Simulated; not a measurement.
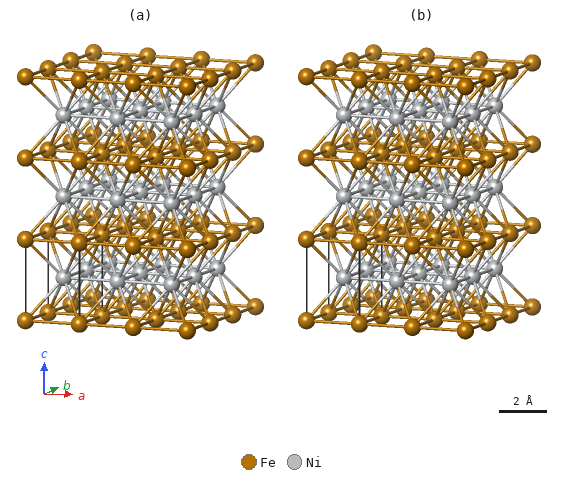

The structure of crystalline FeNi (set up in P4/mmm) before (left) and after (right) a relaxation, at one scale.

A ball-and-stick model of the cell of the calculation, repeated 3 × 3 × 3 with one cell outlined, seen slightly off an axis.

These are results of DFT PBEsol, scalar-relativistic, plane waves, PAW, not measurements. (plane-wave cutoff 420 eV; k-point mesh 16 × 16 × 12; occupations gaussian; smearing width 0.1 eV; collinear spin; cell and atoms relaxed; force threshold 0.005 eV/Å; at most 80 steps)

Q: Describe what moved and what it gained.

A: The energy falls by 17.4 meV per cell of the calculation in 4 accepted moves (5 points after the start). All forces vanish by symmetry, so only the cell relaxes. Pressure: −6.53 GPa at the start and 0.00 GPa at the end. The SCF was repeated once at an unchanged geometry on a basis and grid sized afresh for the cell, which shifted the energy by 0.4 meV per cell of the calculation at most. The atoms keep their places relative to the cell (all moves are under 0.005 Å). Cell: a = b 2.512 → 2.468 Å (−1.8 %), c 3.531 → 3.533 Å (+0.1 %). Volume −3.4 %. Among the contacts that change: Fe–Fe 2.512 → 2.468 Å, Ni–Ni 2.512 → 2.468 Å, Fe–Ni 2.504 → 2.483 Å. The space group stays P4/mmm (No. 123). The run took 2.1 min on 1 thread of Arm Neoverse V2, with other jobs on the host, peak memory 0.55 GiB.
